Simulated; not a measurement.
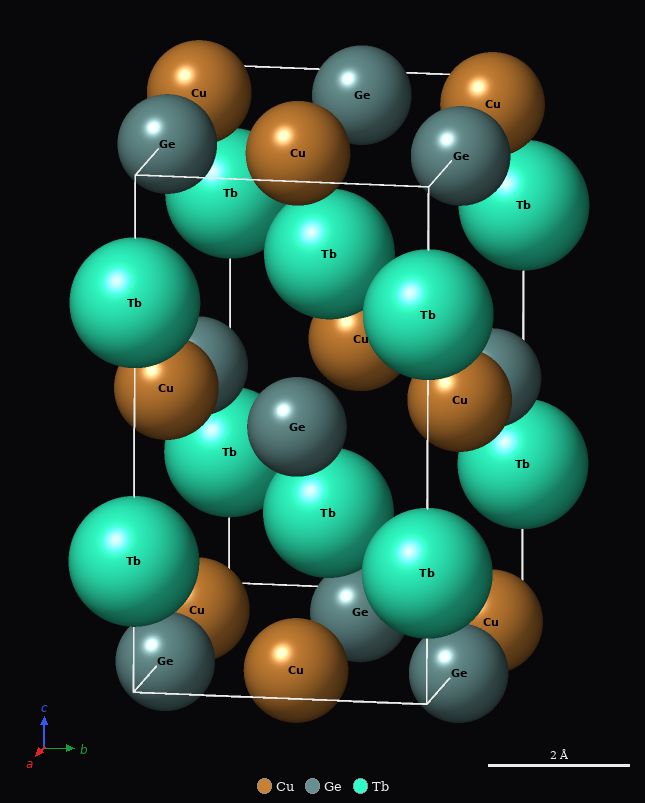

View slightly off an axis, drawn as a spheres-only model. The conventional unit cell is outlined; an atom on or near a face, edge or corner is repeated at each equivalent position.

The cell is given by a = 7.37 Å, b = 4.25 Å, c = 7.51 Å, α = 90.00°, β = 91.15°, γ = 90.00°.

Work out the formula from the picture.

TbCuGe. The cell holds 4 Tb, 4 Cu, 4 Ge, counting shared atoms by their share.

Identify the Bravais lattice.

Base-centred monoclinic.

State the space group and its number.

Cm (No. 8).

Its origin is a structure listed in the Materials Project. The cell was then strained or its atoms displaced on purpose. It was set up as input for a calculation with the program.

Timing: the PBE single point behind this was stopped at its time limit after 2.7 min of wall time on 4 threads of Arm Neoverse V1. Shared host; development build.
